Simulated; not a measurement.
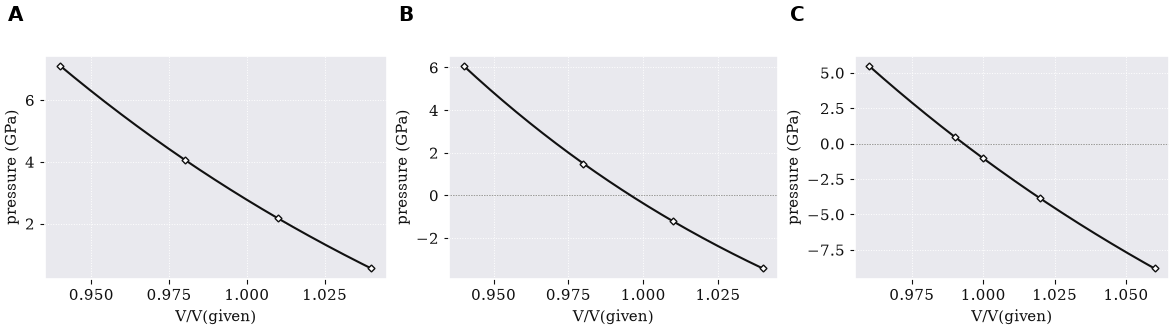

Each panel shows the pressure against V/V(given) for one of these solids: Ag, P6_3/mmc (No. 194), 18.0 Å³/atom; MgB₂, P6/mmm (No. 191), 9.7 Å³/atom; Se, P3_121 (No. 152), 27.3 Å³/atom.

How it was computed, with an electronic-structure code: periodic Kohn-Sham DFT of a crystal at fixed atoms, scaled to the stated factor times the given cell; pressure positive in compression, energy less spherical unpolarised free atoms. Level: PBE.

**Match the panels to the solids.**

A is Se (pressure from 0.546 GPa to 7.108 GPa); B is Ag (pressure from −3.432 GPa to 6.076 GPa); C is MgB₂ (pressure from −8.8 GPa to 5.5 GPa).

For Ag, limits of the calculation: field gradient without spin-orbit coupling on heavy atoms; no gap: field gradients move with the k mesh; the atomic fractions, and in a volume scan the shape, are frozen while scaling, which makes layered, chain and framework solids too stiff.

For MgB₂, limits of the calculation: no gap: field gradients move with the k mesh; the atomic fractions, and in a volume scan the shape, are frozen while scaling, which makes layered, chain and framework solids too stiff.

For Se, limits of the calculation: the volumes run don't bracket the minimum of the energy, so any equilibrium value is extrapolated; the atomic fractions, and in a volume scan the shape, are frozen while scaling, which makes layered, chain and framework solids too stiff.

Time and hardware: 13 timed runs behind this (inputs of 3 to 4 atoms) needed 1.5 to 12 s of wall time each (median 2.9 s), on one thread of various AMD EPYC and Intel Xeon processors. Launch command of the longest: `dft run input.yaml --threads 1 --pin off --max-ram 6144MiB --backend cpu --events-out ev --progress --plain --runs-dir out`. The hosts were shared with other jobs. The program was a development build.
